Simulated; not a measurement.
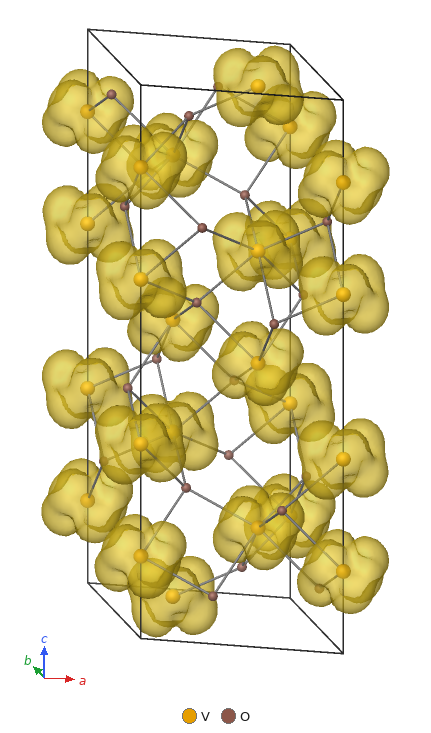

The picture shows: V$_{2}$O$_{3}$. Isosurfaces of the magnetisation density (up minus down) at +0.08 (yellow) and −0.08 e/Å³ (cyan), seen slightly off an axis. Sticks mark near contacts.

Space group R-3c; Hubbard U of 3.25 eV on V d only; spin-polarised.

Method: DFT PBE+U, scalar-relativistic, plane waves, PAW.

In a PAW calculation such maps are meaningful between the atoms, not at the nuclei.

```
CELL_PARAMETERS angstrom
5.11241 0.00000 0.00000
-2.55620 4.42747 0.00000
0.00000 0.00000 14.02119
ATOMIC_POSITIONS crystal
V 0.66667 0.33333 0.18463
V 0.33333 0.66667 0.51796
V 0.00000 0.00000 0.85130
V 0.33333 0.66667 0.31537
V 0.00000 0.00000 0.64870
V 0.66667 0.33333 0.98204
V 0.00000 0.00000 0.14870
V 0.66667 0.33333 0.48204
V 0.33333 0.66667 0.81537
V 0.33333 0.66667 0.01796
V 0.00000 0.00000 0.35130
V 0.66667 0.33333 0.68463
O 0.96962 0.33333 0.08333
O 0.63629 0.66667 0.41667
O 0.30296 0.00000 0.75000
O 0.66667 0.63629 0.08333
O 0.33333 0.96962 0.41667
O 0.00000 0.30296 0.75000
O 0.36371 0.03038 0.08333
O 0.03038 0.36371 0.41667
O 0.69704 0.69704 0.75000
O 0.69704 0.00000 0.25000
O 0.36371 0.33333 0.58333
O 0.03038 0.66667 0.91667
O 0.00000 0.69704 0.25000
O 0.66667 0.03038 0.58333
O 0.33333 0.36371 0.91667
O 0.30296 0.30296 0.25000
O 0.96962 0.63629 0.58333
O 0.63629 0.96962 0.91667
```

**Which atoms carry the moments, and with what signs?**

The largest spin moments sit on V: +1.6 μB (×12) in one cell of 30 atoms: parallel main moments (a ferromagnetic arrangement) in this solution. The cell of the calculation (10 atoms) carries 8.0 μB of net spin moment.

A run of the PBE+U cell relaxation behind this (10 atoms in its input) took 76 s of wall time on 4 threads of Arm Neoverse N1, with a peak memory of 0.88 GiB. Launch command: `dft run input.yaml --threads 4 --pin off --max-ram 10240MiB --backend cpu --events-out ev --progress --plain --runs-dir out`. The host was shared with other jobs. The program was a development build.
